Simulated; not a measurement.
Cell and atoms:

```cif
data_structure
_symmetry_space_group_name_H-M 'P 1'
_symmetry_Int_Tables_number 1
_cell_length_a 3.6150
_cell_length_b 3.6150
_cell_length_c 3.6150
_cell_angle_alpha 90.000
_cell_angle_beta 90.000
_cell_angle_gamma 90.000
_cell_volume 47.24
loop_
_atom_site_label
_atom_site_type_symbol
_atom_site_fract_x
_atom_site_fract_y
_atom_site_fract_z
_atom_site_occupancy
Cu1 Cu 0.00000 0.00000 0.00000 1
Cu2 Cu 0.00000 0.50000 0.50000 1
Cu3 Cu 0.50000 0.00000 0.50000 1
Cu4 Cu 0.50000 0.50000 0.00000 1
```

Interpret the file: composition, symmetry and coordination.

The element is copper. The lattice is face-centred cubic and the space group Fm-3m (No. 225). Prototype: face-centred cubic (Cu type). The cell holds four atoms. The Cu atoms are each bonded to twelve Cu in a cuboctahedral arrangement at 2.56 Å. The bonds build a three-dimensional framework.

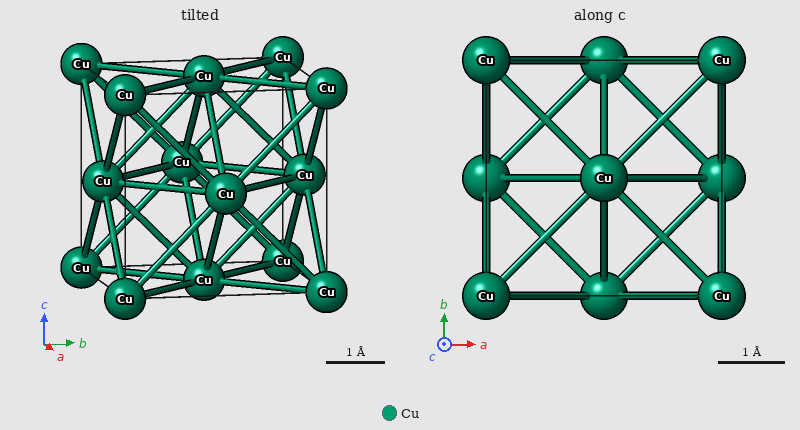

Crystal structure, ball-and-stick style, seen slightly off an axis and along the c axis. The wireframe shows the conventional unit cell.

The cell started as a structure based on an entry of the Crystallography Open Database. Earlier steps of the study may have refined or changed the cell and positions. It went into a calculation with the program.

Cost: the PBE single point behind this took 0.35 s (wall time) on 2 threads of Arm Neoverse V2, with a peak memory of 0.25 GiB. Launch command: `dft run input.yaml --threads 2 --pin off --max-ram 5120MiB --backend cpu --events-out ev --progress --plain --runs-dir out`. The host was shared, and the program was a development build.
